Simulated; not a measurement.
CrSn5S12: several calculations on one system

### Relaxation

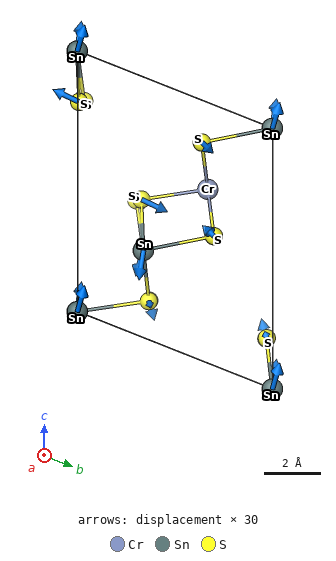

This is a relaxation of a defect cell of composition CrSn$_{5}$S$_{12}$ (cell charge +1). The starting structure is drawn; blue arrows show the displacements, magnified 30 times.

The picture is a ball-and-stick view of the cell of the calculation, seen along the a axis.

Case: Cr on a Sn site (a), charge +1, atoms relaxed at the host's cell.

All numbers below come from DFT PBE, scalar-relativistic, plane waves, PAW.

The input:
```yaml
crystal:
  lattice:
    - [3.703124914, -6.4140004978, 0.0]
    - [-3.703124914, 0.0, 6.8276761428]
    - [-5.554687371, -3.2070002489, -6.8276761428]
  atoms:
    - { symbol: Cr, position: [0.6666666667, 0.6666666667, 0.6666666667], spin: 3.0 }
    - { symbol: Sn, position: [0.1666666667, 0.6666666667, 0.6666666667] }
    - { symbol: Sn, position: [0.8329501749, 0.3374363144, 0.3349917979] }
    - { symbol: Sn, position: [0.3352669209, 0.334999925, 0.3341340722] }
    - { symbol: Sn, position: [0.5003831585, -0.0041029811, -0.0016584646] }
    - { symbol: Sn, position: [-0.0019335876, -0.0016665917, -0.0008007388] }
    - { symbol: S, position: [0.439958644, 0.696542422, 0.4956283606] }
    - { symbol: S, position: [0.9089496634, 0.6983363395, 0.496662394] }
    - { symbol: S, position: [0.5918133914, 0.3641666079, 0.147924424] }
    - { symbol: S, position: [0.0910247995, 0.3669033583, 0.1507685555] }
    - { symbol: S, position: [0.2585661556, 0.0333988103, 0.8174168441] }
    - { symbol: S, position: [0.7517595823, 0.0070528541, 0.8063365654] }
    - { symbol: S, position: [0.7415199419, 0.9691667254, 0.1854089094] }
    - { symbol: S, position: [0.2423085338, 0.966429975, 0.1825647778] }
    - { symbol: S, position: [0.8933746893, 0.6367909113, 0.8377049727] }
    - { symbol: S, position: [0.42438367, 0.6349969938, 0.8366709393] }
    - { symbol: S, position: [0.581573751, 0.3262804792, 0.5269967679] }
    - { symbol: S, position: [0.0747671778, 0.299934523, 0.5159164893] }
  host:
    lattice:
      - [3.703124914, 0.0, 0.0]
      - [-1.851562457, 3.2070002489, 0.0]
      - [0.0, 0.0, 6.8276761428]
    atoms:
      - { symbol: Sn, position: [0.0, 0.0, 0.0] }
      - { symbol: S, position: [0.3333333333, 0.6666666667, 0.2164499887] }
      - { symbol: S, position: [0.6666666667, 0.3333333333, 0.7835500113] }
total_charge: 1
basis:
  ecutwfc: 420
  xc_grid: 2
kpoints:
  mp_grid: { grid: [3, 3, 3], shift: [0.0, 0.0, 0.0] }
hamiltonian:
  xc: pbe
scf:
  occupations: { method: gaussian, width: 0.01 }
output:
  forces: true
  stress: false
  eigenvalues: true
  populations: true
  charged_corrections:
    defect_position: [0.66666667, 0.66666667, 0.66666667]
    epsilon: [[16.679, 0.0, 0.0], [0.0, 16.679, 0.0], [0.0, 0.0, 3.6595]]
magnetization:
  spin_polarized: true
relax:
  adjacent_minimum: "off"
  f_tol: 0.025
  max_steps: 45
```

Command:
```bash
dft run input.yaml --threads 4 --pin off --max-ram 10240MiB --backend cpu --events-out ev --progress --plain --runs-dir out
```

**What happened in the run?**

The energy falls by 33.9 meV per cell of the calculation in 3 accepted moves (4 points after the start). Largest force component: 0.28 eV/Å at the start, 0.023 eV/Å at the end. The line search rejected the trial step at point 1 of the run, counted from 0. The largest moves, 0.038 Å, are those of Sn3 and Sn5. Sn3 goes roughly along [1 −1 −3]. Largest moves by element: Sn 0.038 Å, S 0.036 Å. Cr stays in place. The cell doesn't change. Near-neighbour distances that change, for instance: Cr1–S12 2.414 → 2.385 Å, Sn3–S17 2.597 → 2.620 Å, Sn4–S10 2.608 → 2.593 Å, Cr1–S15 2.427 → 2.412 Å. Among the angles between lasting bonds that change: S10–Sn6–S15 176.6° → 174.3°, S8–Sn3–S13 176.2° → 174.1°. The run took 5.6 min on 4 threads of Intel(R) Xeon(R) Processor @ 2.50GHz (Skylake/Cascade Lake), on a shared host, peak memory 2 GiB.

Limits of the set-up: the periodic images lie only 7.4 Å apart, so the values are limited by the cell's size; the cell is charged, on a uniform background, and energies carry no finite-size correction.

### Relaxation

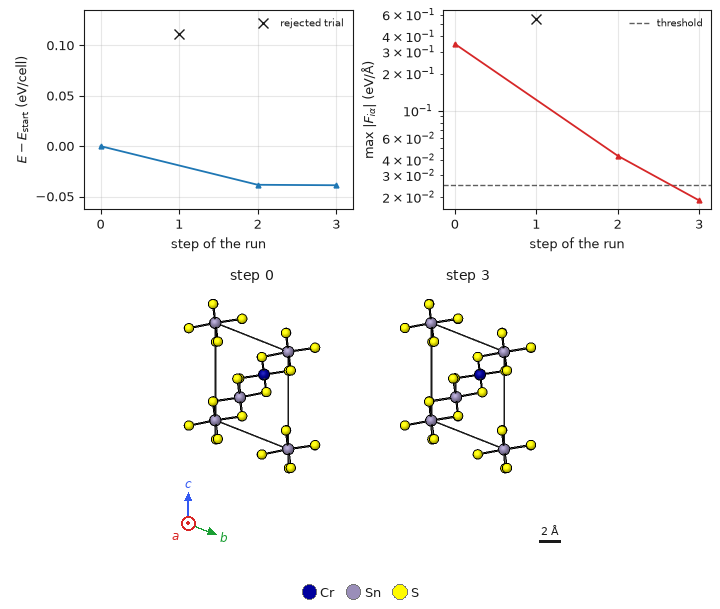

First and last geometry of a relaxation of a defect cell of composition CrSn5S12 (cell charge −1), with the history of the run. The picture is a ball-and-stick view of the cell of the calculation, seen along the a axis.

Case: Cr on a Sn site (a), charge -1, atoms relaxed at the host's cell.

The calculation used DFT PBE, scalar-relativistic, plane waves, PAW. Set-up: plane-wave cutoff 420 eV; k-point mesh 3 × 3 × 3; occupations gaussian; smearing width 0.01 eV; collinear spin; atoms relaxed in a fixed cell; force threshold 0.025 eV/Å; at most 45 steps.

**What do the curves and the structures tell?**

It converged. Over 2 accepted moves (3 points after the start) the energy falls by 38.8 meV per cell of the calculation. The largest force component goes from 0.35 to 0.019 eV/Å. The line search rejected the trial step at point 1 of the run, counted from 0. The largest moves, 0.036 Å, are those of S atoms. Largest moves by element: S 0.036 Å, Sn 0.028 Å. Cr stays in place. The cell doesn't change. Some distances before and after: Cr–S 2.414 → 2.449 Å, S–Sn 2.597 → 2.578 Å, S–Sn 2.601 → 2.616 Å, S–Sn 2.584 → 2.570 Å. The run took 3.8 min on 4 threads of Intel(R) Xeon(R) Processor @ 2.50GHz (Skylake/Cascade Lake), with other jobs on the host, peak memory 2 GiB.

```tsv
step	E − E(0), meV/atom	largest force component, eV/Å	note
0	0.00	0.3483	
1	6.19	0.5572	rejected
2	-2.13	0.0432	
3	-2.16	0.0188
```

Limits of the set-up: the periodic images lie only 7.4 Å apart, so the values are limited by the cell's size; the cell is charged, on a uniform background, and energies carry no finite-size correction.

### Defect

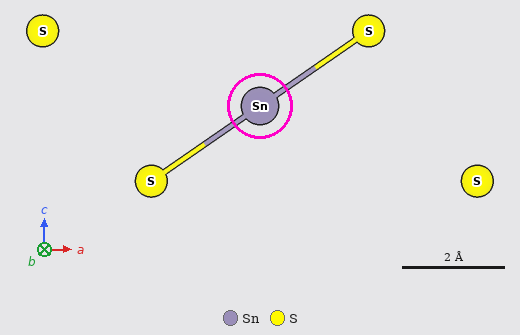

Perfect SnS2. The picture is a ball-and-stick view of the atoms within 5.4 Å of one point, in a slice 3.4 Å thick across the line of sight, seen along the b axis.

Method: DFT PBE, scalar-relativistic, plane waves, PAW. (plane-wave cutoff 420 eV; k-point mesh 3 × 3 × 3; occupations gaussian; smearing width 0.01 eV; collinear spin) The cell is small and the k-mesh coarse, so the numbers are rough. A uniform background neutralises the charged cell. The axes drawn are those of the host's conventional cell.

A tin atom is replaced by chromium at the ringed place, in charge state −1. The supercell has 18 sites, and the atoms are relaxed at the host's cell.

How do the neighbours respond?

In the host the Sn atom has 6 S at 2.60 Å; the Cr atom ends with 6 S at 2.45 Å. Of the host's atoms, a sulfur atom moves furthest from its site, by 0.15 Å. The cell's net moment is 3.00 μB.

The relaxed defect, seen from the same direction:

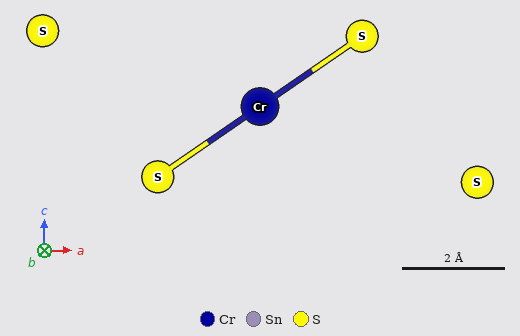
